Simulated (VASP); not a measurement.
## Geometry relaxation, with input and output: TiNi (part 5 of 5)

TiNi (P2₁/m, 4 atoms in the cell); Kohn-Sham DFT of a periodic cell, r2SCAN, VASP PAW PBE potentials, recommended, no spin polarisation (VASP 6.6.1); cutoff 600 eV, 14×10×8 k-mesh, methfessel-paxton of 0.1 eV. The structure derives from an entry of the Crystallography Open Database.

Geometry of the input (Å; fractional positions):
```
2.8837  0.0000  0.0000
0.0000  4.1062  0.0000
-0.6446  0.0000  4.6227
Ti 0.4113  0.7500  0.7184
Ti 0.5887  0.2500  0.2816
Ni 0.9613  0.2500  0.8252
Ni 0.0387  0.7500  0.1748
```

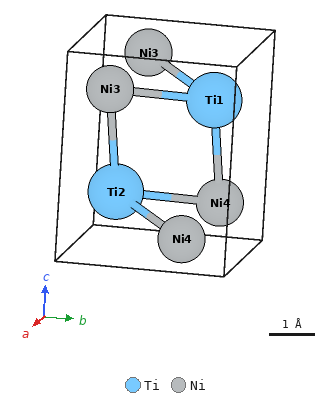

Fig. 1: The geometry at step 22 of the log (ball-and-stick view of the cell of the calculation, seen slightly off an axis; atoms are numbered from 1 in the order of the input).

## Trajectory as extended XYZ, continued
```
4
Lattice="2.9070 0.0000 -0.0248 0.0000 4.0145 0.0000 -0.6895 0.0000 4.6256" Properties=species:S:1:pos:R:3:forces:R:3 step=4 energy=-51.40096
Ti    0.7066    3.0108    3.3092   -0.0771   0.0000   0.0601
Ti    1.5110    1.0036    1.2917    0.0771   0.0000  -0.0601
Ni    2.2130    1.0036    3.8030   -0.0847   0.0000  -0.0031
Ni    0.0045    3.0108    0.7978    0.0847   0.0000   0.0031
4
Lattice="2.9081 0.0000 -0.0293 0.0000 4.0106 0.0000 -0.6969 0.0000 4.6351" Properties=species:S:1:pos:R:3:forces:R:3 step=5 energy=-51.40280
Ti    0.6981    3.0080    3.3168   -0.0740   0.0000   0.0265
Ti    1.5132    1.0027    1.2889    0.0740   0.0000  -0.0265
Ni    2.2016    1.0027    3.8073   -0.0690   0.0000  -0.0081
Ni    0.0096    3.0080    0.7984    0.0690   0.0000   0.0081
4
Lattice="2.9113 0.0000 -0.0429 0.0000 3.9991 0.0000 -0.7190 0.0000 4.6633" Properties=species:S:1:pos:R:3:forces:R:3 step=6 energy=-51.40526
Ti    0.6726    2.9994    3.3399   -0.0736   0.0000  -0.0681
Ti    1.5197    0.9998    1.2805    0.0736   0.0000   0.0681
Ni    2.1674    0.9998    3.8203   -0.0178   0.0000  -0.0223
Ni    0.0249    2.9994    0.8001    0.0178   0.0000   0.0223
4
Lattice="2.9107 0.0000 -0.0493 0.0000 3.9972 0.0000 -0.7292 0.0000 4.6578" Properties=species:S:1:pos:R:3:forces:R:3 step=7 energy=-51.40692
Ti    0.6588    2.9979    3.3325   -0.0643   0.0000  -0.0736
Ti    1.5227    0.9993    1.2759    0.0643   0.0000   0.0736
Ni    2.1524    0.9993    3.8093   -0.0019   0.0000  -0.0211
Ni    0.0290    2.9979    0.7992    0.0019   0.0000   0.0211
4
Lattice="2.9094 0.0000 -0.0623 0.0000 3.9932 0.0000 -0.7498 0.0000 4.6466" Properties=species:S:1:pos:R:3:forces:R:3 step=8 energy=-51.40815
Ti    0.6309    2.9949    3.3177   -0.0468   0.0000  -0.0801
Ti    1.5287    0.9983    1.2666    0.0468   0.0000   0.0801
Ni    2.1222    0.9983    3.7872    0.0275   0.0000  -0.0172
Ni    0.0373    2.9949    0.7971   -0.0275   0.0000   0.0172
4
Lattice="2.9109 0.0000 -0.0657 0.0000 3.9949 0.0000 -0.7556 0.0000 4.6474" Properties=species:S:1:pos:R:3:forces:R:3 step=9 energy=-51.40889
Ti    0.6241    2.9962    3.3159   -0.0406   0.0000  -0.0670
Ti    1.5312    0.9987    1.2658    0.0406   0.0000   0.0670
Ni    2.1164    0.9987    3.7844    0.0307   0.0000  -0.0089
Ni    0.0389    2.9962    0.7974   -0.0307   0.0000   0.0089
4
Lattice="2.9156 0.0000 -0.0759 0.0000 4.0003 0.0000 -0.7730 0.0000 4.6500" Properties=species:S:1:pos:R:3:forces:R:3 step=10 energy=-51.41027
Ti    0.6039    3.0002    3.3108   -0.0307   0.0000  -0.0310
Ti    1.5386    1.0001    1.2633    0.0307   0.0000   0.0310
Ni    2.0989    1.0001    3.7761    0.0422   0.0000   0.0147
Ni    0.0437    3.0002    0.7980   -0.0422   0.0000  -0.0147
4
Lattice="2.9248 0.0000 -0.0962 0.0000 4.0109 0.0000 -0.8078 0.0000 4.6551" Properties=species:S:1:pos:R:3:forces:R:3 step=11 energy=-51.40944
Ti    0.5634    3.0082    3.3007   -0.0084   0.0000   0.0380
Ti    1.5536    1.0027    1.2581    0.0084   0.0000  -0.0380
Ni    2.0637    1.0027    3.7597    0.0632   0.0000   0.0615
Ni    0.0533    3.0082    0.7992   -0.0632   0.0000  -0.0615
4
Lattice="2.9189 0.0000 -0.0832 0.0000 4.0041 0.0000 -0.7855 0.0000 4.6518" Properties=species:S:1:pos:R:3:forces:R:3 step=12 energy=-51.41051
Ti    0.5893    3.0031    3.3073   -0.0199   0.0000  -0.0052
Ti    1.5440    1.0010    1.2614    0.0199   0.0000   0.0052
Ni    2.0862    1.0010    3.7702    0.0500   0.0000   0.0311
Ni    0.0472    3.0031    0.7984   -0.0500   0.0000  -0.0311
4
Lattice="2.9187 0.0000 -0.0848 0.0000 4.0028 0.0000 -0.7879 0.0000 4.6562" Properties=species:S:1:pos:R:3:forces:R:3 step=13 energy=-51.41089
Ti    0.5865    3.0021    3.3095   -0.0212   0.0000  -0.0036
Ti    1.5443    1.0007    1.2619    0.0212   0.0000   0.0036
Ni    2.0843    1.0007    3.7728    0.0442   0.0000   0.0311
Ni    0.0465    3.0021    0.7986   -0.0442   0.0000  -0.0311
4
Lattice="2.9183 0.0000 -0.0896 0.0000 3.9989 0.0000 -0.7951 0.0000 4.6694" Properties=species:S:1:pos:R:3:forces:R:3 step=14 energy=-51.41171
Ti    0.5782    2.9991    3.3162   -0.0217   0.0000   0.0033
Ti    1.5450    0.9997    1.2636    0.0217   0.0000  -0.0033
Ni    2.0786    0.9997    3.7804    0.0258   0.0000   0.0294
Ni    0.0446    2.9991    0.7994   -0.0258   0.0000  -0.0294
4
Lattice="2.9174 0.0000 -0.0993 0.0000 3.9910 0.0000 -0.8095 0.0000 4.6958" Properties=species:S:1:pos:R:3:forces:R:3 step=15 energy=-51.41199
Ti    0.5615    2.9933    3.3296   -0.0214   0.0000   0.0181
Ti    1.5464    0.9978    1.2669    0.0214   0.0000  -0.0181
Ni    2.0672    0.9978    3.7958   -0.0104   0.0000   0.0254
Ni    0.0407    2.9933    0.8008    0.0104   0.0000  -0.0254
4
Lattice="2.9177 0.0000 -0.0964 0.0000 3.9934 0.0000 -0.8052 0.0000 4.6879" Properties=species:S:1:pos:R:3:forces:R:3 step=16 energy=-51.41209
Ti    0.5665    2.9950    3.3256   -0.0204   0.0000   0.0143
Ti    1.5460    0.9983    1.2659    0.0204   0.0000  -0.0143
Ni    2.0706    0.9983    3.7912    0.0004   0.0000   0.0264
Ni    0.0418    2.9950    0.8004   -0.0004   0.0000  -0.0264
4
Lattice="2.9155 0.0000 -0.0987 0.0000 3.9887 0.0000 -0.8083 0.0000 4.6897" Properties=species:S:1:pos:R:3:forces:R:3 step=17 energy=-51.41243
Ti    0.5618    2.9915    3.3258   -0.0186   0.0000   0.0074
Ti    1.5454    0.9972    1.2651    0.0186   0.0000  -0.0074
Ni    2.0663    0.9972    3.7914   -0.0074   0.0000   0.0175
Ni    0.0409    2.9915    0.7996    0.0074   0.0000  -0.0175
4
Lattice="2.9120 0.0000 -0.1025 0.0000 3.9813 0.0000 -0.8134 0.0000 4.6926" Properties=species:S:1:pos:R:3:forces:R:3 step=18 energy=-51.41245
Ti    0.5543    2.9860    3.3262   -0.0155   0.0000  -0.0041
Ti    1.5444    0.9953    1.2639    0.0155   0.0000   0.0041
Ni    2.0594    0.9953    3.7917   -0.0201   0.0000   0.0027
Ni    0.0393    2.9860    0.7983    0.0201   0.0000  -0.0027
4
Lattice="2.9143 0.0000 -0.1000 0.0000 3.9863 0.0000 -0.8100 0.0000 4.6907" Properties=species:S:1:pos:R:3:forces:R:3 step=20 energy=-51.41251
Ti    0.5593    2.9897    3.3259   -0.0176   0.0000   0.0034
Ti    1.5450    0.9966    1.2647    0.0176   0.0000  -0.0034
Ni    2.0640    0.9966    3.7915   -0.0114   0.0000   0.0127
Ni    0.0404    2.9897    0.7992    0.0114   0.0000  -0.0127
4
Lattice="2.9141 0.0000 -0.1003 0.0000 3.9857 0.0000 -0.8104 0.0000 4.6909" Properties=species:S:1:pos:R:3:forces:R:3 step=21 energy=-51.41252
Ti    0.5587    2.9892    3.3260   -0.0174   0.0000   0.0026
Ti    1.5449    0.9964    1.2646    0.0174   0.0000  -0.0026
Ni    2.0634    0.9964    3.7915   -0.0124   0.0000   0.0121
Ni    0.0402    2.9892    0.7991    0.0124   0.0000  -0.0121
4
Lattice="2.9136 0.0000 -0.1008 0.0000 3.9847 0.0000 -0.8110 0.0000 4.6913" Properties=species:S:1:pos:R:3:forces:R:3 step=22 energy=-51.41252
Ti    0.5578    2.9885    3.3260   -0.0162   0.0000   0.0018
Ti    1.5448    0.9962    1.2645    0.0162   0.0000  -0.0018
Ni    2.0626    0.9962    3.7916   -0.0143   0.0000   0.0093
Ni    0.0400    2.9885    0.7989    0.0143   0.0000  -0.0093
4
Lattice="2.9138 0.0000 -0.1012 0.0000 3.9854 0.0000 -0.8118 0.0000 4.6901" Properties=species:S:1:pos:R:3:forces:R:3 step=23 energy=-51.41258
Ti    0.5569    2.9891    3.3250   -0.0175   0.0000  -0.0005
Ti    1.5451    0.9964    1.2639    0.0175   0.0000   0.0005
Ni    2.0619    0.9964    3.7905   -0.0145   0.0000   0.0073
Ni    0.0402    2.9891    0.7984    0.0145   0.0000  -0.0073
4
Lattice="2.9143 0.0000 -0.1023 0.0000 3.9875 0.0000 -0.8139 0.0000 4.6865" Properties=species:S:1:pos:R:3:forces:R:3 step=24 energy=-51.41269
Ti    0.5543    2.9906    3.3221   -0.0121   0.0000  -0.0039
Ti    1.5460    0.9969    1.2621    0.0121   0.0000   0.0039
Ni    2.0598    0.9969    3.7871   -0.0123   0.0000  -0.0017
Ni    0.0406    2.9906    0.7970    0.0123   0.0000   0.0017
4
Lattice="2.9152 0.0000 -0.1047 0.0000 3.9917 0.0000 -0.8182 0.0000 4.6793" Properties=species:S:1:pos:R:3:forces:R:3 step=25 energy=-51.41267
Ti    0.5492    2.9938    3.3161   -0.0040   0.0000  -0.0098
Ti    1.5478    0.9979    1.2585    0.0040   0.0000   0.0098
Ni    2.0557    0.9979    3.7804   -0.0102   0.0000  -0.0181
Ni    0.0413    2.9938    0.7942    0.0102   0.0000   0.0181
4
Lattice="2.9147 0.0000 -0.1034 0.0000 3.9893 0.0000 -0.8157 0.0000 4.6834" Properties=species:S:1:pos:R:3:forces:R:3 step=26 energy=-51.41272
Ti    0.5521    2.9920    3.3195   -0.0114   0.0000  -0.0070
Ti    1.5468    0.9973    1.2605    0.0114   0.0000   0.0070
Ni    2.0581    0.9973    3.7842   -0.0112   0.0000  -0.0091
Ni    0.0409    2.9920    0.7958    0.0112   0.0000   0.0091
4
Lattice="2.9152 0.0000 -0.1040 0.0000 3.9910 0.0000 -0.8169 0.0000 4.6841" Properties=species:S:1:pos:R:3:forces:R:3 step=27 energy=-51.41276
Ti    0.5508    2.9933    3.3197   -0.0081   0.0000  -0.0036
Ti    1.5475    0.9978    1.2605    0.0081   0.0000   0.0036
Ni    2.0571    0.9978    3.7843   -0.0111   0.0000  -0.0074
Ni    0.0412    2.9933    0.7958    0.0111   0.0000   0.0074
4
Lattice="2.9158 0.0000 -0.1046 0.0000 3.9926 0.0000 -0.8180 0.0000 4.6848" Properties=species:S:1:pos:R:3:forces:R:3 step=28 energy=-51.41276
Ti    0.5495    2.9945    3.3198   -0.0069   0.0000  -0.0009
Ti    1.5482    0.9982    1.2604    0.0069   0.0000   0.0009
Ni    2.0562    0.9982    3.7844   -0.0103   0.0000  -0.0065
Ni    0.0416    2.9945    0.7958    0.0103   0.0000   0.0065
4
Lattice="2.9154 0.0000 -0.1053 0.0000 3.9923 0.0000 -0.8190 0.0000 4.6859" Properties=species:S:1:pos:R:3:forces:R:3 step=29 energy=-51.41280
Ti    0.5481    2.9943    3.3202   -0.0083   0.0000  -0.0005
Ti    1.5483    0.9981    1.2604    0.0083   0.0000   0.0005
Ni    2.0545    0.9981    3.7845   -0.0103   0.0000  -0.0049
Ni    0.0419    2.9943    0.7961    0.0103   0.0000   0.0049
4
Lattice="2.9141 0.0000 -0.1074 0.0000 3.9914 0.0000 -0.8218 0.0000 4.6893" Properties=species:S:1:pos:R:3:forces:R:3 step=30 energy=-51.41290
Ti    0.5438    2.9936    3.3215   -0.0044   0.0000   0.0013
Ti    1.5485    0.9979    1.2603    0.0044   0.0000  -0.0013
Ni    2.0493    0.9979    3.7850   -0.0067   0.0000   0.0014
Ni    0.0430    2.9936    0.7969    0.0067   0.0000  -0.0014
4
Lattice="2.9116 0.0000 -0.1115 0.0000 3.9896 0.0000 -0.8275 0.0000 4.6959" Properties=species:S:1:pos:R:3:forces:R:3 step=31 energy=-51.41300
Ti    0.5352    2.9922    3.3241   -0.0015   0.0000   0.0051
Ti    1.5490    0.9974    1.2603    0.0015   0.0000  -0.0051
Ni    2.0388    0.9974    3.7860    0.0013   0.0000   0.0136
Ni    0.0453    2.9922    0.7984   -0.0013   0.0000  -0.0136
4
Lattice="2.9113 0.0000 -0.1132 0.0000 3.9875 0.0000 -0.8301 0.0000 4.6956" Properties=species:S:1:pos:R:3:forces:R:3 step=32 energy=-51.41305
Ti    0.5322    2.9906    3.3233   -0.0037   0.0000   0.0020
Ti    1.5489    0.9969    1.2592    0.0037   0.0000  -0.0020
Ni    2.0356    0.9969    3.7845    0.0010   0.0000   0.0103
Ni    0.0456    2.9906    0.7980   -0.0010   0.0000  -0.0103
4
Lattice="2.9109 0.0000 -0.1150 0.0000 3.9852 0.0000 -0.8330 0.0000 4.6953" Properties=species:S:1:pos:R:3:forces:R:3 step=33 energy=-51.41305
Ti    0.5289    2.9889    3.3224   -0.0042   0.0000  -0.0017
Ti    1.5489    0.9963    1.2579    0.0042   0.0000   0.0017
Ni    2.0319    0.9963    3.7827    0.0013   0.0000   0.0066
Ni    0.0460    2.9889    0.7975   -0.0013   0.0000  -0.0066
4
Lattice="2.9110 0.0000 -0.1146 0.0000 3.9858 0.0000 -0.8323 0.0000 4.6954" Properties=species:S:1:pos:R:3:forces:R:3 step=34 energy=-51.41306
Ti    0.5298    2.9893    3.3226   -0.0042   0.0000  -0.0011
Ti    1.5489    0.9964    1.2582    0.0042   0.0000   0.0011
Ni    2.0328    0.9964    3.7832    0.0010   0.0000   0.0077
Ni    0.0459    2.9893    0.7976   -0.0010   0.0000  -0.0077
4
Lattice="2.9111 0.0000 -0.1139 0.0000 3.9867 0.0000 -0.8312 0.0000 4.6955" Properties=species:S:1:pos:R:3:forces:R:3 step=35 energy=-51.41306
Ti    0.5310    2.9900    3.3229   -0.0044   0.0000   0.0006
Ti    1.5489    0.9967    1.2587    0.0044   0.0000  -0.0006
Ni    2.0342    0.9967    3.7838    0.0008   0.0000   0.0090
Ni    0.0457    2.9900    0.7978   -0.0008   0.0000  -0.0090
4
Lattice="2.9120 0.0000 -0.1155 0.0000 3.9860 0.0000 -0.8341 0.0000 4.6961" Properties=species:S:1:pos:R:3:forces:R:3 step=36 energy=-51.41311
Ti    0.5285    2.9895    3.3228   -0.0041   0.0000   0.0005
Ti    1.5495    0.9965    1.2578    0.0041   0.0000  -0.0005
Ni    2.0321    0.9965    3.7832    0.0013   0.0000   0.0053
Ni    0.0459    2.9895    0.7974   -0.0013   0.0000  -0.0053
4
Lattice="2.9147 0.0000 -0.1204 0.0000 3.9839 0.0000 -0.8426 0.0000 4.6978" Properties=species:S:1:pos:R:3:forces:R:3 step=37 energy=-51.41317
Ti    0.5210    2.9879    3.3222   -0.0049   0.0000  -0.0009
Ti    1.5511    0.9960    1.2553    0.0049   0.0000   0.0009
Ni    2.0257    0.9960    3.7811   -0.0024   0.0000  -0.0043
Ni    0.0464    2.9879    0.7963    0.0024   0.0000   0.0043
4
Lattice="2.9152 0.0000 -0.1206 0.0000 3.9853 0.0000 -0.8431 0.0000 4.7000" Properties=species:S:1:pos:R:3:forces:R:3 step=38 energy=-51.41318
Ti    0.5205    2.9890    3.3236   -0.0059   0.0000   0.0016
Ti    1.5516    0.9963    1.2558    0.0059   0.0000  -0.0016
Ni    2.0256    0.9963    3.7826   -0.0025   0.0000  -0.0013
Ni    0.0465    2.9890    0.7967    0.0025   0.0000   0.0013
```

## Summary

```tsv
quantity	value
outcome	converged
space group (tolerance 0.01 Å)	P2₁/m (11)
electrons treated	44
free energy	−51.4132 eV
gap on the k-point mesh	none (metallic)
pressure	−0.02 GPa
final volume	54.20 Å³
largest force (length of the vector) at the end	0.006 eV/Å
final cell	a = 2.918 Å, b = 3.985 Å, c = 4.775 Å, α = 90.00°, β = 102.54°, γ = 90.00°
wall time	2.7 h (CPU time 5.2 h)
peak memory	0.65 GiB
```

## Notes

The run has no spin polarisation, so a magnetic state may lie lower.

Hardware used: 2 MPI ranks of Intel Xeon 6975P-C (Granite Rapids). The host was shared with other jobs.
